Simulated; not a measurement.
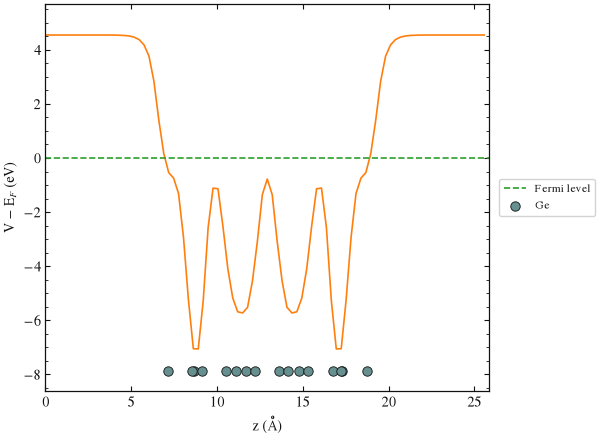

Plane-averaged electrostatic potential energy of an electron across the slab; circles at the bottom mark the heights of the atoms (positions after relaxation).

System: a (101) slab cut from Ge (P6_3/mmc), 16 atoms in the cell. Starting structure of the relaxation:

```yaml
crystal:
  lattice:
    - [3.99697, 0.00000, 0.00000]
    - [-1.99848, 7.44942, 0.00000]
    - [0.00000, 0.00000, 25.85301]
  atoms:
    - { symbol: Ge, position: [0.04731, 0.09461, 0.29010] }
    - { symbol: Ge, position: [0.31530, 0.63060, 0.30986] }
    - { symbol: Ge, position: [0.90061, 0.80123, 0.33446] }
    - { symbol: Ge, position: [0.16861, 0.33721, 0.35422] }
    - { symbol: Ge, position: [0.65526, 0.31053, 0.40866] }
    - { symbol: Ge, position: [0.92326, 0.84651, 0.42842] }
    - { symbol: Ge, position: [0.50857, 0.01714, 0.45302] }
    - { symbol: Ge, position: [0.77656, 0.55312, 0.47278] }
    - { symbol: Ge, position: [0.26322, 0.52644, 0.52722] }
    - { symbol: Ge, position: [0.53121, 0.06242, 0.54698] }
    - { symbol: Ge, position: [0.11653, 0.23305, 0.57158] }
    - { symbol: Ge, position: [0.38452, 0.76904, 0.59134] }
    - { symbol: Ge, position: [0.87118, 0.74235, 0.64578] }
    - { symbol: Ge, position: [0.13917, 0.27834, 0.66554] }
    - { symbol: Ge, position: [0.72448, 0.44896, 0.69014] }
    - { symbol: Ge, position: [0.99247, 0.98495, 0.70990] }
```

Method: DFT PBEsol, scalar-relativistic, plane waves, PAW, no spin polarisation, 9×5×1 k mesh, 420 eV cutoff, Gaussian smearing of 0.1 eV.

**What is the work function?**

The work function is 4.55 eV, the same on both faces. The two vacuum levels agree, so the slab has no net dipole along its normal.

**How thick are slab and vacuum?**

The outermost atoms are 11.6 Å apart, which leaves 14.3 Å of vacuum in a cell 25.9 Å high.

The PBEsol relaxation behind this (16 atoms in its input) took 18 min of wall time on 2 threads of Intel Xeon Platinum 8259CL (Skylake/Cascade Lake), with a peak memory of 2.5 GiB. Command: `dft run input.yaml --threads 2 --pin off --max-ram 5120MiB --backend cpu --events-out ev --progress --plain --runs-dir out`. The host was shared, so the time is rough. The program was a development build.
